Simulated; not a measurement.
```xyz
12
Lattice="4.8624 0.0000 0.0000 0.0000 4.8624 0.0000 0.0000 0.0000 4.8624" Properties=species:S:1:pos:R:3 pbc="T T T"
Mg    0.0000    0.0000    0.0000
Mg    2.4312    0.0000    2.4312
Mg    2.4312    2.4312    0.0000
Mg    0.0000    2.4312    2.4312
O     2.8642    4.4293    0.4330
O     4.4293    0.4330    2.8642
O     0.4330    2.8642    4.4293
O     1.9981    1.9981    1.9981
O     2.8642    2.8642    2.8642
O     4.4293    1.9981    0.4330
O     0.4330    4.4293    1.9981
O     1.9981    0.4330    4.4293
```

Space group Pa-3; a structure from a database of computed crystals, not necessarily the ambient phase.

Level of theory: Kohn-Sham DFT of a periodic cell, revPBE with D3(BJ), built-in PAW.

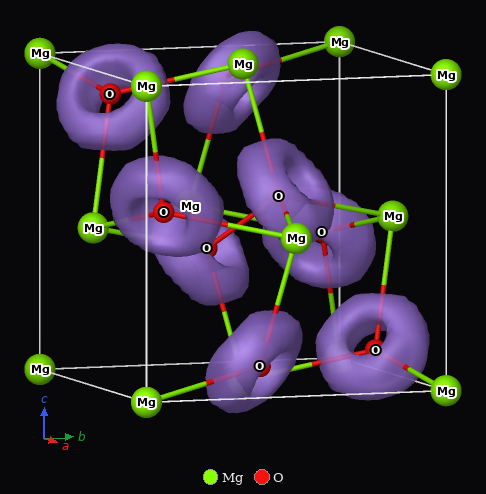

MgO2. Isosurface of the ELF at 0.8 (purple), seen slightly off an axis. Only the valence region is drawn (cores and ρ < 0.01 e/Å³ removed). Sticks mark near contacts.

Core electrons are frozen (PAW), and the valence fields are smoothed inside the atomic spheres.

### Identify the bonds, lone pairs and shells in this picture.

The surface consists of eight regions wrapped around O (the valence shell of each), counted in one cell of 12 atoms. Regions shared between cells count once. Along the contacts the grid gives the following. O–O (1.50 Å): the ELF peaks at about 0.70 between the atoms. Mg–O (2.09 Å): the ELF peaks at about 0.90 in the valence shell of O, 0.8 Å from its nucleus, and is about 0.40 at the midpoint; a largely ionic contact.

### Does the calculation give a band gap?

It is gapped, with a Kohn–Sham gap of 4.0 eV on the k-point mesh, an upper bound to the gap of this method.

Time and hardware: the revPBE+D3(BJ) cell relaxation behind this (12 atoms in its input) took 14 s on 4 threads of Arm Neoverse V2, with a peak memory of 0.51 GiB. The command was `dft run input.yaml --threads 4 --pin off --max-ram 11264MiB --backend cpu --events-out ev --progress --plain --runs-dir out`. The host was shared with other jobs. The program was a development build.
